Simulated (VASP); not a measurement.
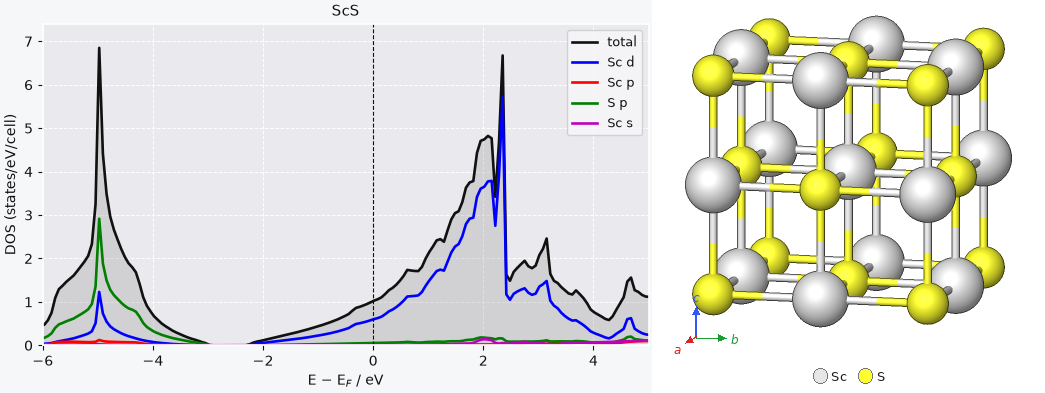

Density of states, beside the structure. Energies are counted from the Fermi level. The partial curves are projected inside the PAW spheres; the rest of the total lies in parts that aren't drawn and between the spheres.

Structure: rocksalt ScS, space group Fm-3m, 2 atoms in the primitive cell; cubic a = 5.153 Å.

Level of theory: PBEsol, VASP PAW PBE potentials, release 64 (Sc_sv, S), no spin polarisation, no spin-orbit coupling, 14×14×14 k mesh in the self-consistent step, 520 eV cutoff, Gaussian smearing of 0.1 eV; code VASP.

What is the density of states at the Fermi level?

Answer. It is a metal. The density of states at the Fermi level is about 1 per eV and cell (mean within 0.25 eV), or 0.51 per atom.

What carries the states at the Fermi level?

Answer. By projected weight, the states within 0.3 eV of the Fermi level are Sc d almost alone (inside the spheres).

The density of states was taken on a 21×21×21 mesh with the tetrahedron method. The PAW data sets were made with another functional. An odd number of electrons without spin polarisation forces a metal. The cell was derived from a database entry in an earlier step, so it needn't be the measured one.

The VASP run behind this (2 atoms in its input) took 1.9 min (wall time) on one MPI rank of Intel Xeon Platinum 8488C (Sapphire Rapids). The command was `mpirun -np 1 vasp_std > vasp.out`. The host was shared with other jobs.
